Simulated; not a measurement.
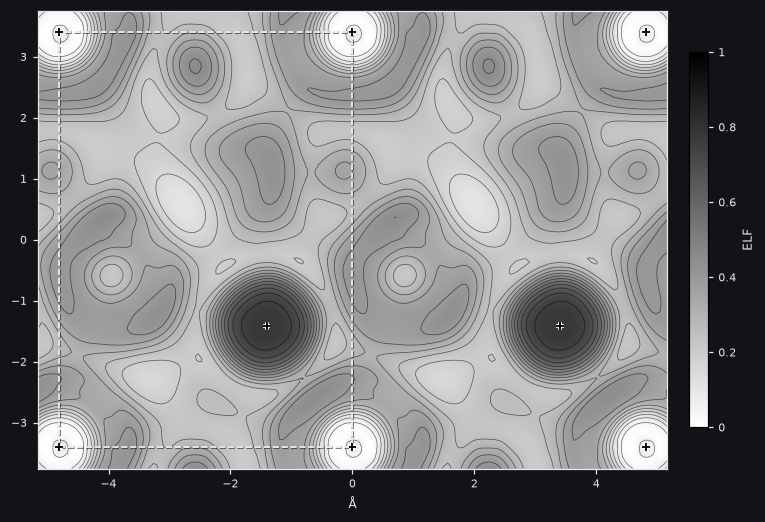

The electron localisation function on a plane through atoms (crosses mark nuclei in the plane).

Level of theory: DFT LDA, scalar-relativistic, plane waves, PAW.

Candidates:
A. GeRh, a = 4.81 Å, b = 4.81 Å, c = 4.81 Å, α = 90.00°, β = 90.00°, γ = 90.00°. Space group P2₁3; a cell that goes back to a database of computed crystals (as listed there, or changed since), not necessarily the ambient phase; computed without spin polarisation.
B. InSe (slab), a = 3.97 Å, b = 3.97 Å, c = 69.93 Å, α = 90.00°, β = 90.00°, γ = 120.00°. 

Which candidate gave the map?

Candidate A: GeRh on the (110) plane of the conventional cell, which holds Ge and Rh. Ge–Rh (2.44 Å): the ELF is about 0.40 at the midpoint.

Run times: of two timed runs behind this (LDA cell relaxation), the shorter needed 2.7 min of wall time and the longer 3.1 min, on 2 to 8 threads of Arm Neoverse V1 or Intel Xeon Platinum 8488C (Sapphire Rapids). Shared hosts; development build.
